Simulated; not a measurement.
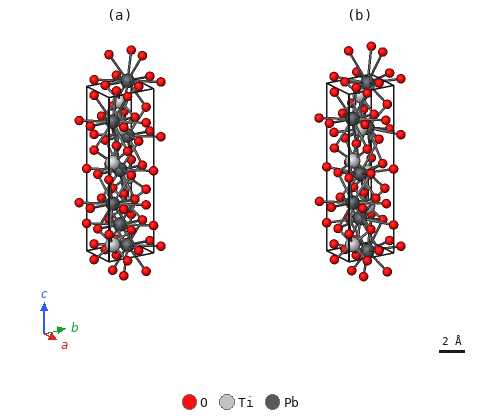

The structure of an interface cell of composition TiPbO$_{3}$ before (left) and after (right) a relaxation, at one scale.

A ball-and-stick model of the cell of the calculation (origin shifted), seen slightly off an axis.

Case: symmetric tilt boundary Sigma 3 (1 1 1), mirror on a plane, shift [0, 0].

The calculation used DFT PBE, scalar-relativistic, plane waves, PAW.

Input file:
```yaml
crystal:
  lattice:
    - [5.6093997849, 0.0, 0.0]
    - [-2.8046998925, 4.8578827137, 0.0]
    - [0.0, 0.0, 13.7401672363]
  atoms:
    - { symbol: O, position: [0.0, 0.5, 1.0] }
    - { symbol: Ti, position: [0.3333333333, 0.6666666667, 0.0833333333] }
    - { symbol: Ti, position: [1.0, 1.0, 0.25] }
    - { symbol: Ti, position: [0.6666666667, 0.3333333333, 0.4166666667] }
    - { symbol: Pb, position: [0.0, 0.0, 0.0] }
    - { symbol: Pb, position: [0.6666666667, 0.3333333333, 0.1666666667] }
    - { symbol: Pb, position: [0.3333333333, 0.6666666667, 0.3333333333] }
    - { symbol: O, position: [0.5, 0.5, 0.0] }
    - { symbol: O, position: [0.8333333333, 0.1666666667, 0.3333333333] }
    - { symbol: O, position: [0.1666666667, 0.8333333333, 0.1666666667] }
    - { symbol: O, position: [0.5, 0.0, 0.0] }
    - { symbol: O, position: [0.1666666667, 0.3333333333, 0.1666666667] }
    - { symbol: O, position: [0.8333333333, 0.6666666667, 0.3333333333] }
    - { symbol: O, position: [0.6666666667, 0.8333333333, 0.1666666667] }
    - { symbol: O, position: [0.3333333333, 0.1666666667, 0.3333333333] }
    - { symbol: Ti, position: [0.3333333333, 0.6666666667, 0.9166666667] }
    - { symbol: Ti, position: [1.0, 1.0, 0.75] }
    - { symbol: Ti, position: [0.6666666667, 0.3333333333, 0.5833333333] }
    - { symbol: Pb, position: [0.6666666667, 0.3333333333, 0.8333333333] }
    - { symbol: Pb, position: [0.3333333333, 0.6666666667, 0.6666666667] }
    - { symbol: O, position: [0.8333333333, 0.1666666667, 0.6666666667] }
    - { symbol: O, position: [0.1666666667, 0.8333333333, 0.8333333333] }
    - { symbol: O, position: [0.1666666667, 0.3333333333, 0.8333333333] }
    - { symbol: O, position: [0.8333333333, 0.6666666667, 0.6666666667] }
    - { symbol: O, position: [0.0, 0.5, 0.5] }
    - { symbol: O, position: [0.6666666667, 0.8333333333, 0.8333333333] }
    - { symbol: O, position: [0.3333333333, 0.1666666667, 0.6666666667] }
    - { symbol: Pb, position: [0.0, 0.0, 0.5] }
    - { symbol: O, position: [0.5, 0.5, 0.5] }
    - { symbol: O, position: [0.5, 0.0, 0.5] }
basis:
  ecutwfc: 420
kpoints:
  mp_grid: { grid: [6, 6, 2] }
hamiltonian:
  xc: pbe
scf:
  occupations: { method: gaussian, width: 0.05 }
output:
  forces: true
  stress: true
  eigenvalues: true
  populations: true
  write_density: true
  write_potential: true
  elf: true
  volumetric_format: npy
relax:
  adjacent_minimum: "off"
  f_tol: 0.02
  max_steps: 60
  cell: { fix: [a, b, alpha, beta, gamma], stress_tol: 0.1 }
```

Launched with:
```bash
dft run input.yaml --threads 4 --pin off --max-ram 11264MiB --backend cpu --events-out ev --progress --plain --runs-dir out
```

**Describe what moved and what it gained.**

The largest moves relative to the cell, 0.47 Å, are those of Pb6, Pb7, Pb19 and Pb20. Pb6 goes along −c. Largest moves by element: Pb 0.47 Å, Ti 0.25 Å, O 0.10 Å. The volume changes by +2.0 %, with a = b unchanged at 5.609 Å, c 13.740 → 14.010 Å (+2.0 %). Near-neighbour distances that change, for instance: Ti2–Ti16 2.290 → 2.838 Å, Pb19–O21 2.805 → 3.249 Å, O11–Pb19 2.805 → 2.539 Å, Ti16–O22 1.983 → 1.888 Å. Among the angles between lasting bonds that change: Ti2–O8–Ti16 70.5° → 86.2°, Ti17–O21–Ti18 180.0° → 173.0°. After 9 accepted moves (12 points after the start) the energy has fallen by 3.652 eV per cell of the calculation. The largest force component goes from 6.3 to 0.0017 eV/Å. Pressure: 3.33 GPa at the start and 2.48 GPa at the end. The line search rejected the trial step at point 10 of the run, counted from 0. At 2 points the geometry stayed and the basis and grid were re-selected for the new cell (energy shift of 28.4 meV per cell of the calculation at most each time). Cost: 4.6 min on 4 threads of Intel(R) Xeon(R) Platinum 8259CL CPU @ 2.50GHz (Skylake/Cascade Lake), with other jobs on the host, peak memory 2 GiB.
